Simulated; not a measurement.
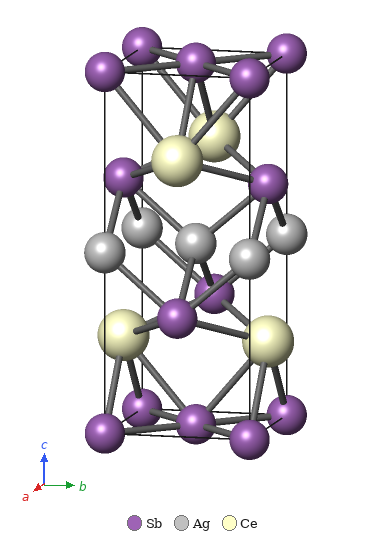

We look at a ball-and-stick model of the crystal slightly off an axis. The lines enclose the conventional unit cell; boundary atoms appear with their images.

> Work out the formula from the picture.

CeAgSb2. The cell holds 2 Ce, 2 Ag, 4 Sb, counting shared atoms by their share.

> What are the crystal system and the lattice centring?

Primitive tetragonal.

> Which of the 230 space groups is it?

P4/nmm (No. 129), with Sb on 2a, Ag on 2b, Sb on 2c and Ce on 2c.

> Describe the environment of the Ag atoms.

Each Ag has four Sb in a distorted tetrahedral arrangement. Not all metal-metal contacts are counted.

> Describe the connectivity.

The bonds build a three-dimensional framework.

The model is a structure as deposited in the Crystallography Open Database, scaled to 96.3 % of the listed volume; its atoms and cell weren't optimised. It was run through an electronic-structure code as a DFT input.

At this level of theory the cell isn't at rest (compressed, at 4 GPa), so its distances can differ from those at equilibrium, the more so the softer the solid.

Cost: the run behind this (8 atoms in its input) needed 9.3 min of wall time on one thread of Arm Neoverse V1, with a peak memory of 1.9 GiB. The command was `dft run input.yaml --threads 1 --pin off --max-ram 2560MiB --backend cpu --events-out ev --progress --plain --runs-dir out`. The host was shared, and the program was a development build.
